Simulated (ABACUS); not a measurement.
# A series of single points on MgO

System: MgO (Fm-3m, 2 atoms in the cell).
Method: Kohn-Sham DFT of a periodic cell, PBE, PseudoDojo NC SR 0.4.1 PBE standard, no spin polarisation (ABACUS 3.10.1).

The 7 runs differ only in the geometry, by an even scaling of the cell at fixed fractional positions. The structure derives from a Materials Project entry.

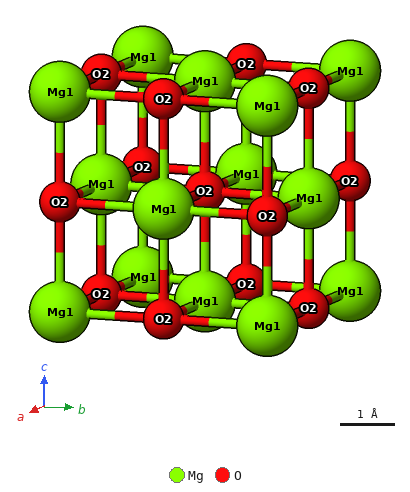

Figure 1. The structure of run 4 (ball-and-stick view of the cell 4 times as large as that of the calculation, set on its symmetry axes, seen slightly off an axis; atoms are numbered from 1 in the order of the input).

### Input file of run 4
```
INPUT_PARAMETERS
suffix              MgO
calculation         scf
basis_type          pw
pseudo_dir          ./
symmetry            1
dft_functional      pbe
ecutwfc             84
pseudo_rcut         10
nspin               1
nbands              12
ks_solver           dav
smearing_method     fd
smearing_sigma      0.00367493
scf_thr             1e-08
scf_nmax            100
mixing_type         broyden
mixing_beta         0.7
cal_force           1
cal_stress          1
kpar                4
```

### File STRU of run 4
```
ATOMIC_SPECIES
Mg 24.3050 Mg.upf
O 15.9990 O.upf

LATTICE_CONSTANT
1.8897261246

LATTICE_VECTORS
0.0000000000 2.0970013927 2.0970013927
2.0970013927 0.0000000000 2.0970013927
2.0970013927 2.0970013927 0.0000000000

ATOMIC_POSITIONS
Direct

Mg
0.0
1
0.0000000000 0.0000000000 0.0000000000 1 1 1

O
0.0
1
0.5000000000 0.5000000000 0.5000000000 1 1 1
```

### File KPT of run 4
```
K_POINTS
0
Gamma
11 11 11 0 0 0
```

Command:
```bash
OMP_NUM_THREADS=1 mpirun -np 4 abacus > log
```

Run 2 differs from it as follows:
```diff
-0.0000000000 2.0970013927 2.0970013927
-2.0970013927 0.0000000000 2.0970013927
-2.0970013927 2.0970013927 0.0000000000
+0.0000000000 2.0686600618 2.0686600618
+2.0686600618 0.0000000000 2.0686600618
+2.0686600618 2.0686600618 0.0000000000
```

### Results, with one run withheld

```csv
run,volume per atom (Å³),"free energy per atom, from the lowest run given (meV)",pressure (GPa),gap on the mesh (eV)
1,8.668,51.83,19.06,5.54
2,8.853,?,?,?
3,9.037,18.02,10.45,5.10
4,9.221,8.07,6.75,4.89
5,9.406,2.20,3.39,4.70
6,9.590,0.00,0.34,4.51
7,9.775,1.14,−2.42,4.34
```

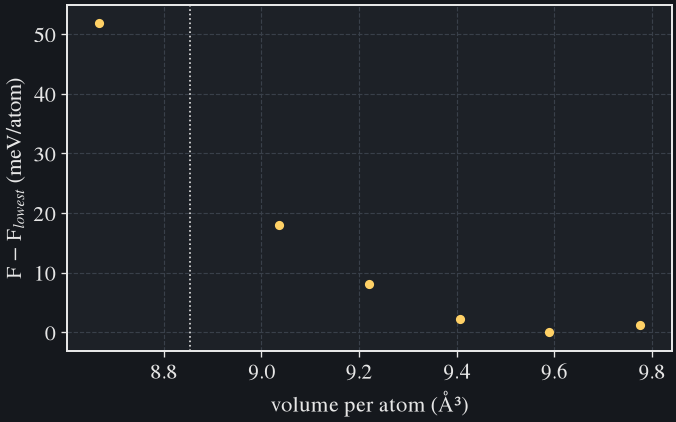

Figure 2. Free energy per atom of the runs given; the dotted line marks run 2.

What should run 2 give?

A cubic polynomial in V^(−2/3) (the Birch–Murnaghan form), fitted to the 6 runs given, misses them by at most 0.02 meV per atom. With x = V^(−2/3) − 0.22660 Å⁻², it reads F = 6.1213 + 2253.4 x + 2.0639e+05 x² + 44681 x³ (meV per atom). At run 2 it gives 32.39 meV per atom, and the run itself gives 32.44. The slope of the fit gives a pressure −dF/dV of 14.60 GPa there, and the run prints 14.54 GPa. The two needn't agree exactly: the fit is approximate, and the printed stress carries an error of its own. The fit has its minimum at 9.617 Å³ per atom, where V d²F/dV² gives 149 GPa: the bulk modulus at this level, since symmetry fixes the shape and the positions. The gap on the mesh goes, without turning, from 5.54 eV in run 1 to 4.34 eV in run 7; run 2 has 5.31 eV. These are gaps of this functional on this mesh, which can miss the band edges; they aren't the measured gap.

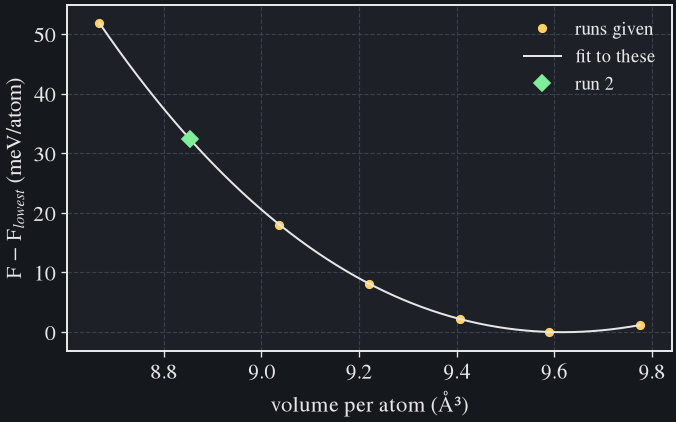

Figure 3. The fit and the withheld run.

### Some lines of the output (run 2)
```
[...]
                             Volume (A^3) = 17.705
 E_Fermi        0.7986076218         10.8656141232
 E_Fermi        0.8557961222         11.6437035884
 E_Fermi        0.8277063516         11.2615226522
 E_Fermi        0.8312221854         11.3093580258
 E_Fermi        0.8311351504         11.3081738537
 E_Fermi        0.8312107669         11.3092026691
 E_Fermi        0.8312322519         11.3094949878
 E_KS(sigma->0) -152.0978344888      -2069.3972025087
 E_Fermi        0.8312405116         11.3096073662
 final etot is -2069.3972025 eV
 EFERMI = 11.309607366 eV
 TOTAL-PRESSURE: 145.429454 KBAR
 !FINAL_ETOT_IS -2069.3972025086709436 eV
```

Timing: 7 timed runs behind this (PBE equation of state; inputs of 2 atoms) took 4.7 to 4.9 s of wall time each (median 4.8 s), on 4 MPI ranks of Intel Xeon Platinum 8488C (Sapphire Rapids). The hosts were shared with other jobs, which can slow a run.
